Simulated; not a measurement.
Cell and atoms:

```xyz
8
Lattice="3.2799 0.0000 0.0000 -1.6399 2.8405 0.0000 0.0000 0.0000 11.5983" Properties=species:S:1:pos:R:3 pbc="T T T"
Cu    0.0000    1.8937    2.8996
Cu    1.6399    0.9468    8.6987
Sc    0.0000    0.0000    0.0000
Sc    0.0000    0.0000    5.7991
O     0.0000    1.8937    1.0403
O     1.6399    0.9468    6.8394
O     0.0000    1.8937    4.7589
O     1.6399    0.9468   10.5580
```

> Give a crystallographic description of this input.

The stoichiometry is ScCuO2. The symmetry is that of P6_3/mmc (No. 194), on a primitive hexagonal lattice. It belongs to the family called delafossite (2H) type. It has 8 atoms to the cell (2 Sc, 2 Cu, 4 O). The Cu atoms are each bonded to two O in a linear arrangement at 1.86 Å. About every Sc there are six O in a distorted octahedral arrangement at 2.16 Å. O is coordinated by three Sc and one Cu in a distorted tetrahedral arrangement (2.16 Å to Sc, 1.86 Å to Cu). The bonds build a three-dimensional framework.

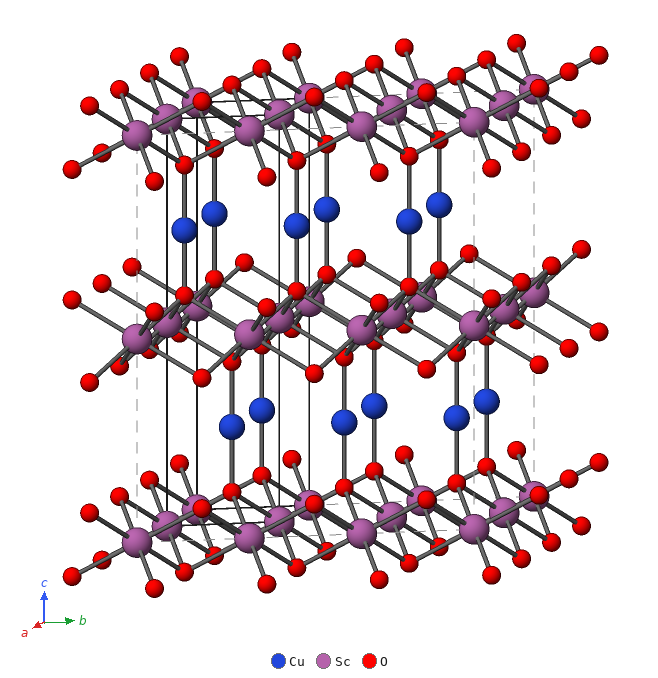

We look at a ball-and-stick model of the crystal slightly off an axis. One conventional unit cell is drawn solid; the view covers 2×3×1 cells. Some atoms of the next cells are drawn as well. Colours: scandium pink, copper blue, oxygen red.

The model is a measured structure from the Crystallography Open Database, scaled to 105.0 % of the listed volume; its atoms and cell weren't optimised. An electronic-structure calculation with the program was run on it.

At this level of theory the cell isn't at rest (stretched, at -8 GPa), so its distances can differ from those at equilibrium, the more so the softer the solid.

The run behind this (8 atoms in its input) needed 2.2 min (wall time) on one thread (processor not recorded). The program was a development build.
